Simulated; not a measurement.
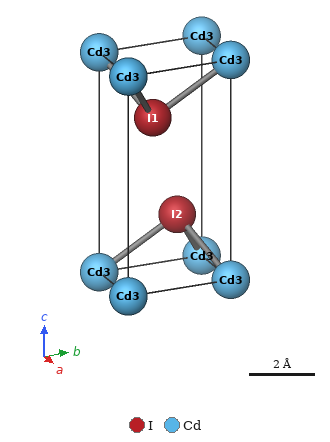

Fig. 1: The structure as given in the input (ball-and-stick view of the cell of the calculation, seen slightly off an axis; atoms are numbered from 1 in the order of the input). Near neighbours in the crystal (not all of them lie inside the picture): I has 3 Cd at 3.01 Å; Cd has 6 I at 3.01 Å.

**Two runs on CdI₂**

System: CdI₂ (3 atoms in the cell).
Method of run 1: Kohn-Sham DFT of a periodic cell, PBE, built-in PAW, no spin polarisation.

The structure derives from an entry of the Crystallography Open Database. Text and figures count atoms from 1; the logs count them from 0 in places.

### Input, run 1
```yaml
crystal:
  lattice:
    - [4.2721067794, 0.0, 0.0]
    - [-2.1360533897, 3.6997529987, 0.0]
    - [0.0, 0.0, 6.9044251649]
  atoms:
    - { symbol: I, position: [0.6666666667, 0.3333333333, 0.7508] }
    - { symbol: I, position: [0.3333333333, 0.6666666667, 0.2492] }
    - { symbol: Cd, position: [0.0, 0.0, 0.0] }
hamiltonian:
  xc: pbe
  pseudopotentials: { kind: paw }
kpoints:
  mp_grid: { grid: [7, 7, 4] }
scf:
  occupations: { method: fermi_dirac, width: 0.05 }
output:
  forces: true
  stress: true
  eigenvalues: true
```

Command:
```bash
dft run input.yaml --threads 2 --pin off --max-ram 5632MiB --backend cpu --events-out ev --progress --plain --runs-dir out
```

Hardware: 2 threads of Intel Xeon @ 2.70GHz, 189 GiB of memory available, shared host.

### Output, shortened to warnings, some set-up lines, iterations and results (run 1)
```
Basis set: ecut = 420 eV, 2141 PW (Γ), exchange–correlation on 60×60×96 points (8 copies of the dense FFT grid, shifted against one another)
Symmetry: 12 space group operations
k-points: 28 of 196
Initial density: superposition of atomic densities (neutral atoms: chi_scale 0, normalization atom), corrected by the library's trained network
[...]
SCF iter   1: F=—  HF=-23282.008629 eV  |F-HF|=—  |Δ(HF+E_count)|=         —  Δρ=5.86e-4  dr2=3.81e-4  ethr=1.77e-3  ⟨swp⟩=7.8  Hψ=4283  notcnv=0  defer=7
SCF iter   2: F=—  HF=-23282.008912 eV  |F-HF|=—  |Δ(HF+E_count)|=   2.83e-4  Δρ=3.98e-4  dr2=4.41e-4  ethr=7.06e-7  ⟨swp⟩=3.0  Hψ=2136  notcnv=0  defer=21
SCF iter   3: F=—  HF=-23282.008924 eV  |F-HF|=—  |Δ(HF+E_count)|=   1.23e-5  Δρ=2.40e-4  dr2=9.98e-5  ethr=7.06e-7  ⟨swp⟩=2.0  Hψ=1010  notcnv=0  defer=21
SCF iter   4: F=—  HF=-23282.008979 eV  |F-HF|=—  |Δ(HF+E_count)|=   5.51e-5  Δρ=5.96e-5  dr2=4.60e-6  ethr=1.85e-7  ⟨swp⟩=2.0  Hψ=1074  notcnv=0  defer=1
SCF iter   5: F=—  HF=-23282.008989 eV  |F-HF|=—  |Δ(HF+E_count)|=   9.87e-6  Δρ=2.83e-5  dr2=2.44e-6  ethr=8.53e-9  ⟨swp⟩=2.5  Hψ=1548  notcnv=0  defer=1
SCF iter   6: F=—  HF=-23282.008990 eV  |F-HF|=—  |Δ(HF+E_count)|=   1.04e-6  Δρ=1.29e-5  dr2=2.90e-7  ethr=4.51e-9  ⟨swp⟩=2.0  Hψ=1113  notcnv=0  defer=1
SCF iter   7: F=-23282.008990 eV  HF=-23282.008990 eV  |F-HF|=2.63e-8  |Δ(HF+E_count)|=   7.50e-8  Δρ=4.66e-6  dr2=5.76e-8  ethr=1.85e-10  ⟨swp⟩=7.9  Hψ=3701  notcnv=0
SCF 1 converged in 7 iterations: F = -23282.008990 eV  dr2 = 5.76e-8
SCF converged after 7 iterations
Free energy (F): -23282.008990 eV
Harris-Foulkes:  -23282.008990 eV  (|F-HF|=2.63e-8)
Internal energy: -23282.008990 eV  (E = F + TS)
E sigma→0 (E₀):  -23282.008990 eV
Fermi energy:    7.184061 eV
--- Per-component energies (eV) ---
  E_band       = -1269.529313
  E_kinetic    = 881.826618
  E_local      = -8437.822351  (includes V_loc(G=0)·N_el)
  E_nonlocal   = -147.352940
  E_hartree    = 4142.896145
  E_xc         = -431.994484
  E_vxc        = -477.625677  (∫ρ·V_xc dr)
  E_paw        = -13716.487231  (= ΣΔE_a)
  E_vpaw       = -1374.353099  (= ΣTr[D̂ρ^β])
  E_aug_tail   = 0.000020  (compensation charges beyond the density's cutoff)
  E_ewald      = -5573.074768
  E_smearing   = -0.000000  (= −TS)
  E_closure    = 0.000000  (closes the sum)
  Σ components = -23282.008990   (vs F -23282.008990, Δ=0.00e0)
--- Forces (eV/Å), atoms counted from 1 ---
  atom   1  I      0.00000000     0.00000000    -0.01455857
  atom   2  I      0.00000000    -0.00000000     0.01455857
  atom   3  Cd     0.00000000    -0.00000000     0.00000000
  max |Σ_I F_I| component: 9.25e-18 eV/Å
--- Stress (GPa, compression-positive) ---
        1.128194       0.000000       0.000000
        0.000000       1.128194      -0.000000
        0.000000      -0.000000       1.174192
  P = ⅓ Tr σ = 1.1435 GPa (11.435 kbar)
```

For run 2 the input was changed thus:
```diff
-  xc: pbe
+  xc: r2scan
```

How does run 2 compare with run 1?

The total energies belong to different methods, so their difference says nothing on which is more stable or more accurate. The gap on the mesh goes from 2.40 to 2.84 eV. The pressure goes from 1.14 to 0.38 GPa. The largest force goes from 0.015 to 0.060 eV/Å. The functional changes from PBE to r2SCAN. The SCF takes 6 iterations against 7. The default cutoff goes from 420 to 500 eV with the change. The plane waves at Γ go from 2141 to 2779. On the same kind of shared host run 2 took about 2.1 times as long.

### Output, shortened to warnings, some set-up lines, iterations and results (run 2)
```
Basis set: ecut = 500 eV, 2779 PW (Γ), exchange–correlation on 128×128×216 points (64 copies of the dense FFT grid, shifted against one another)
Symmetry: 12 space group operations
k-points: 28 of 196
Initial density: superposition of atomic densities (neutral atoms: chi_scale 0, normalization atom), corrected by the library's trained network
[...]
SCF iter   1: F=—  HF=-23326.391272 eV  |F-HF|=—  |Δ(HF+E_count)|=         —  Δρ=4.30e-3  dr2=1.68e-2  dr2_τ=1.47e-2  ethr=1.77e-3  ⟨swp⟩=7.8  Hψ=4336  notcnv=0  defer=13
SCF iter   2: F=—  HF=-23326.399471 eV  |F-HF|=—  |Δ(HF+E_count)|=   8.20e-3  Δρ=2.31e-3  dr2=3.82e-3  dr2_τ=5.58e-4  ethr=3.11e-5  ⟨swp⟩=2.0  Hψ=1595  notcnv=0  defer=38
SCF iter   3: F=—  HF=-23326.400882 eV  |F-HF|=—  |Δ(HF+E_count)|=   1.41e-3  Δρ=5.01e-4  dr2=3.34e-4  dr2_τ=1.19e-5  ethr=7.08e-6  ⟨swp⟩=2.6  Hψ=1566  notcnv=0  defer=10
SCF iter   4: F=—  HF=-23326.400947 eV  |F-HF|=—  |Δ(HF+E_count)|=   6.44e-5  Δρ=9.91e-5  dr2=8.36e-6  dr2_τ=7.10e-7  ethr=6.18e-7  ⟨swp⟩=2.7  Hψ=1342  notcnv=0  defer=10
SCF iter   5: F=—  HF=-23326.400956 eV  |F-HF|=—  |Δ(HF+E_count)|=   9.16e-6  Δρ=3.52e-5  dr2=1.16e-6  dr2_τ=5.46e-8  ethr=1.55e-8  ⟨swp⟩=2.0  Hψ=1519  notcnv=0  defer=10
SCF iter   6: F=-23326.400957 eV  HF=-23326.400957 eV  |F-HF|=1.70e-8  |Δ(HF+E_count)|=   8.93e-7  Δρ=9.27e-6  dr2=7.52e-8  dr2_τ=2.73e-9  ethr=1.85e-10  ⟨swp⟩=7.4  Hψ=4387  …
SCF 1 converged in 6 iterations: F = -23326.400957 eV  dr2 = 7.52e-8
SCF converged after 6 iterations
Free energy (F): -23326.400957 eV
Harris-Foulkes:  -23326.400957 eV  (|F-HF|=1.70e-8)
Internal energy: -23326.400957 eV  (E = F + TS)
E sigma→0 (E₀):  -23326.400957 eV
Fermi energy:    7.092832 eV
--- Per-component energies (eV) ---
  E_band       = -1324.887502
  E_kinetic    = 882.039087
  E_local      = -8437.800696  (includes V_loc(G=0)·N_el)
  E_nonlocal   = -145.630055
  E_hartree    = 4142.353411
  E_xc         = -409.301827
  E_vxc        = -523.521289  (∫ρ·V_xc dr)
  E_paw        = -13784.567395  (= ΣΔE_a)
  E_vpaw       = -1417.950540  (= ΣTr[D̂ρ^β])
  E_aug_tail   = -0.000049  (compensation charges beyond the density's cutoff)
  E_vtau       = 33.283314  (kinetic-family band-sum trace: ∫τ·v_τ [+ j·A + Jᵃ·Aᵃ] dr)
  E_ewald      = -5573.074768
  E_core_change = -0.418665  (= ΣΔE_core)
  E_smearing   = -0.000000  (= −TS)
  E_closure    = -0.000000  (closes the sum)
  Σ components = -23326.400957   (vs F -23326.400957, Δ=0.00e0)
--- Forces (eV/Å), atoms counted from 1 ---
  atom   1  I      0.00000000     0.00000000     0.05972499
  atom   2  I      0.00000000    -0.00000000    -0.05972499
  atom   3  Cd     0.00000000     0.00000000     0.00000000
  max |Σ_I F_I| component: 1.10e-29 eV/Å
--- Stress (GPa, compression-positive) ---
        0.334496       0.000000       0.000000
       -0.000000       0.334496      -0.000000
       -0.000000      -0.000000       0.464320
  P = ⅓ Tr σ = 0.3778 GPa (3.778 kbar)
```

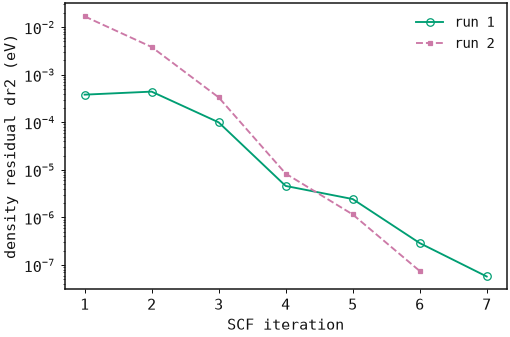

Fig. 2: Convergence of the two runs: density residual dr2 against the SCF iteration. Run 1 takes 7 iterations in all, and run 2 takes 6.

### The two runs side by side

| quantity | run 1 | run 2 |
| --- | --- | --- |
| outcome | converged | converged |
| free energy per atom (eV) | −7760.6697 | −7775.4670 |
| gap on the mesh (eV) | 2.40 | 2.84 |
| pressure (GPa) | 1.14 | 0.38 |
| largest force (eV/Å) | 0.015 | 0.060 |
| SCF iterations | 7 | 6 |
| irreducible k-points | 28 | 28 |
| plane waves at Γ | 2141 | 2779 |
| wall time (shared host) | 3.5 s | 7.5 s |
